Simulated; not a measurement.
Cell and atoms:

```yaml
crystal:
  lattice:
    - [4.00877, 0.00000, 0.00000]
    - [-2.00439, 3.47170, 0.00000]
    - [0.00000, 0.00000, 25.28758]
  atoms:
    - { symbol: In, position: [0.66667, 0.33333, 0.33214] }
    - { symbol: In, position: [0.66667, 0.33333, 0.22234] }
    - { symbol: Se, position: [0.33333, 0.66667, 0.04932] }
    - { symbol: Se, position: [0.00000, 0.00000, 0.17184] }
    - { symbol: In, position: [0.33333, 0.66667, 0.66547] }
    - { symbol: In, position: [0.33333, 0.66667, 0.55567] }
    - { symbol: Se, position: [0.00000, 0.00000, 0.38265] }
    - { symbol: Se, position: [0.66667, 0.33333, 0.50517] }
    - { symbol: In, position: [0.00000, 0.00000, 0.99881] }
    - { symbol: In, position: [0.00000, 0.00000, 0.88900] }
    - { symbol: Se, position: [0.66667, 0.33333, 0.71598] }
    - { symbol: Se, position: [0.33333, 0.66667, 0.83851] }
```

Question: Work out the structure from the coordinates.

Answer: Chemical formula InSe. It belongs to space group R3m (No. 160) and has a rhombohedral (trigonal R) lattice. It has 12 atoms to the cell (6 In, 6 Se). Each In atom has three Se and one In in a distorted tetrahedral arrangement (2.64 Å to Se, 2.78 Å to In) around it. Se sits among three In in a trigonal pyramidal arrangement at 2.64 Å. The bonds build InSe layers parallel to (001).

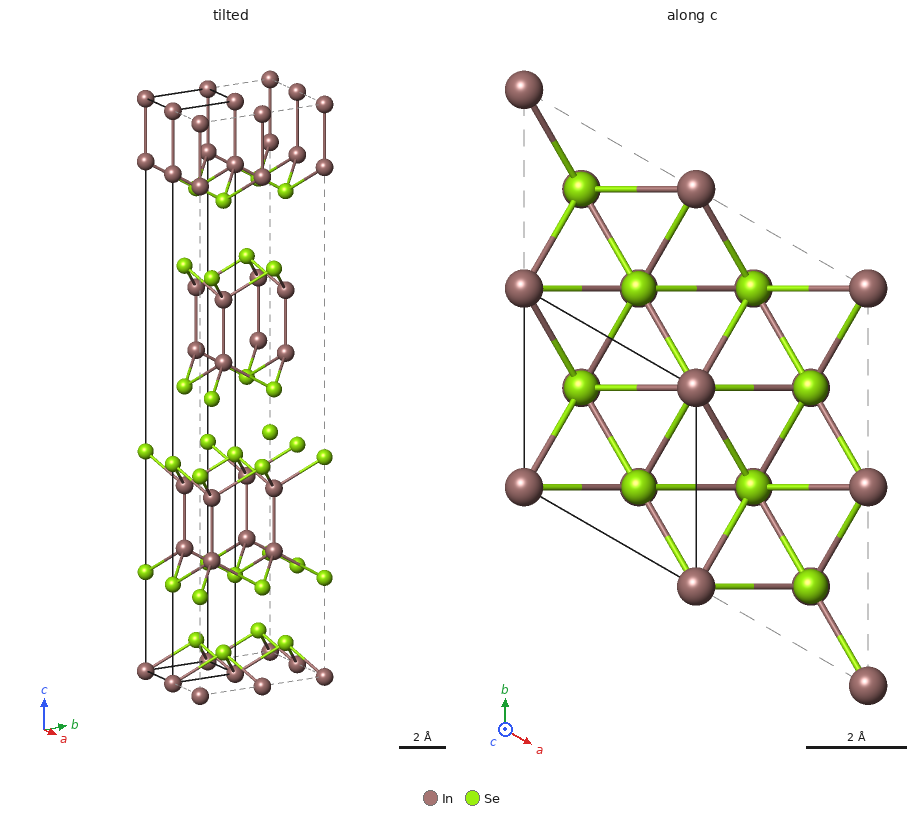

The crystal in a ball-and-stick representation, seen slightly off an axis and along the c axis. The drawing covers 2×2×1 cells, and the solid lines enclose one conventional unit cell.

Starting structure: an entry, possibly a prediction, of the Crystallography Open Database. Earlier steps of the study may have refined or changed the cell and positions. It was run through an electronic-structure code as a DFT input.

Timing: a run of the PBEsol single point behind this (12 atoms in its input) took 1.7 min (wall time) on one thread of Intel Xeon Platinum 8259CL (Skylake/Cascade Lake), with a peak memory of 1.2 GiB. The command was `dft run input.yaml --threads 1 --pin off --max-ram 2560MiB --backend cpu --events-out ev --progress --plain --runs-dir out`. The host was shared with other jobs. The program was a development build.
